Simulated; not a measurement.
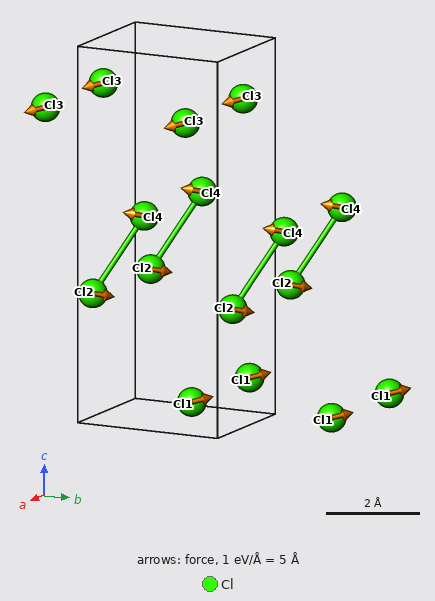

Starting geometry of solid Cl (set up in Cmce) with the computed forces as orange arrows. A ball-and-stick model of the cell of the calculation, repeated 2 × 2 × 1 with one cell outlined, seen slightly off an axis.

These are results of DFT PBE+D3(BJ), scalar-relativistic, plane waves, PAW, not measurements.

Input file:
```yaml
crystal:
  lattice:
    - [3.12, -2.24, 0.0]
    - [3.12, 2.24, 0.0]
    - [0.0, 0.0, 8.26]
  atoms:
    - { symbol: Cl, position: [0.13, 0.87, 0.1] }
    - { symbol: Cl, position: [0.63, 0.37, 0.4] }
    - { symbol: Cl, position: [0.87, 0.13, 0.9] }
    - { symbol: Cl, position: [0.37, 0.63, 0.6] }
basis:
  ecutwfc: 420
kpoints:
  mp_grid: { grid: [8, 8, 4] }
hamiltonian:
  xc: pbe
  dispersion: d3bj
scf:
  occupations: { method: gaussian, width: 0.02 }
output:
  forces: true
  stress: true
  eigenvalues: true
  write_density: true
  write_potential: true
  elf: true
  volumetric_format: npy
relax:
  adjacent_minimum: "off"
  f_tol: 0.005
  max_steps: 80
  cell: { stress_tol: 0.05 }
```

Launched with:
```bash
dft run input.yaml --threads 1 --pin off --max-ram 2560MiB --backend cpu --events-out ev --progress --plain --runs-dir out
```

Question: Is this structure relaxed? If not, where do the atoms go?

Answer: It isn't relaxed: the largest force vector, on Cl atoms, is 0.10 eV/Å. The final displacements follow the starting forces only in part (cosine between the two patterns 0.48). The energy falls by 54.4 meV per cell of the calculation in 7 accepted moves (10 points after the start). Largest force component: 0.1 eV/Å at the start, 0.0019 eV/Å at the end. Pressure: −0.51 GPa at the start and 0.00 GPa at the end. The line search rejected the trial steps at points 5, 8 of the run, counted from 0. The SCF was repeated once at an unchanged geometry on a basis and grid sized afresh for the cell, which shifted the energy by 0.1 meV per cell of the calculation at most. The largest moves relative to the cell, 0.075 Å, are those of Cl1, Cl2, Cl3 and Cl4. Cl3 goes along [1 −1 −2]. The drawn cell changes as follows: a = b 3.841 → 3.873 Å (+0.8 %), c 8.260 → 8.092 Å (−2.0 %), γ 71.4° → 63.4°; the volume changes by −6.0 %. Near-neighbour distances that change, for instance: Cl1–Cl3 2.021 → 2.033 Å. The space group stays Cmce (No. 64). The run took 46 s on 1 thread of Intel(R) Xeon(R) 6975P-C (Granite Rapids) (shared host), peak memory 0.48 GiB.
